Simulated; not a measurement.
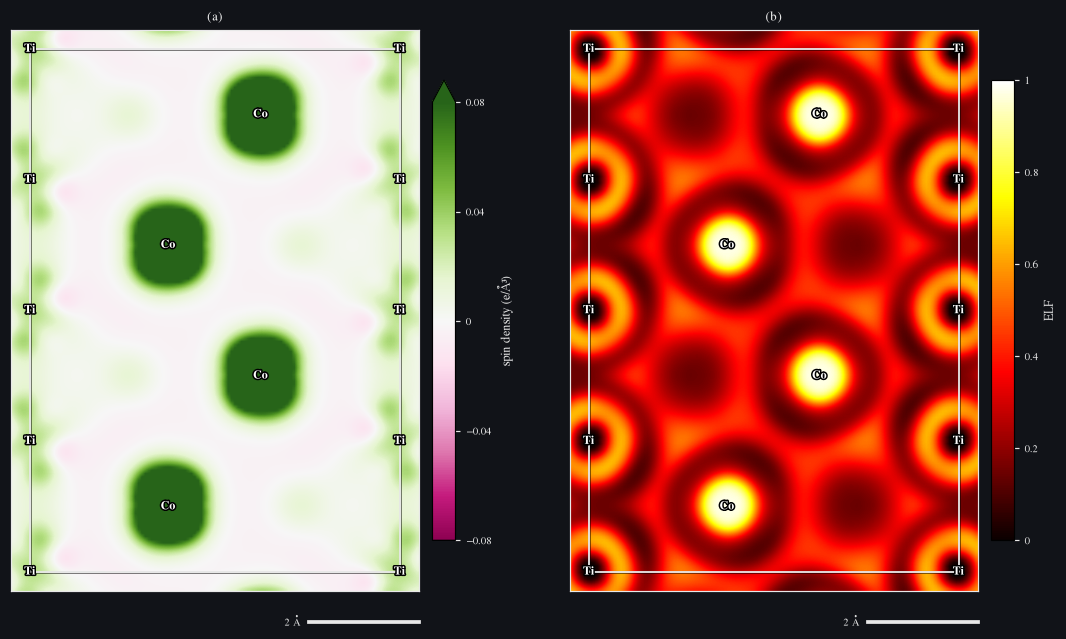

Figure 1: Ti2Co. (a) magnetisation density (up minus down); (b) ELF on the (110) plane of the conventional cell.

Space group Fd-3m; computed pressure about 16 GPa in this cell; spin-polarised.

All numbers below come from DFT PBEsol, scalar-relativistic, plane waves, PAW.

The density is the valence pseudo-density of a PAW calculation; it isn't the true density close to the nuclei.

Q: Read the bonding off the picture.

A: The section cuts through Ti and Co sites. Ti–Ti (2.38 Å): the ELF is about 0.15 at the midpoint: no localised pair shows between them. Ti–Co (2.79 Å): the ELF is about 0.30 at the midpoint. Co–Co (2.91 Å): the ELF is about 0.35 at the midpoint. The features right at Ti and Co lie inside the PAW spheres, where the map follows smoothed inner orbitals and isn't to be read closely. The largest spin moments sit on Co: +0.5 μB (×8) in one cell of 24 atoms: parallel main moments (a ferromagnetic arrangement) in this solution. The cell of the calculation (6 atoms) carries 1.1 μB of net spin moment.

Q: Does the calculation give a band gap?

A: It is metallic or semimetallic at this level of theory: no gap opens.

A run of the PBEsol single point behind this (6 atoms in its input) took 57 s of wall time on one thread of Arm Neoverse V1, with a peak memory of 0.57 GiB. Command: `dft run input.yaml --threads 1 --pin off --max-ram 2560MiB --backend cpu --events-out ev --progress --plain --runs-dir out`. The host was shared with other jobs. The program was a development build.
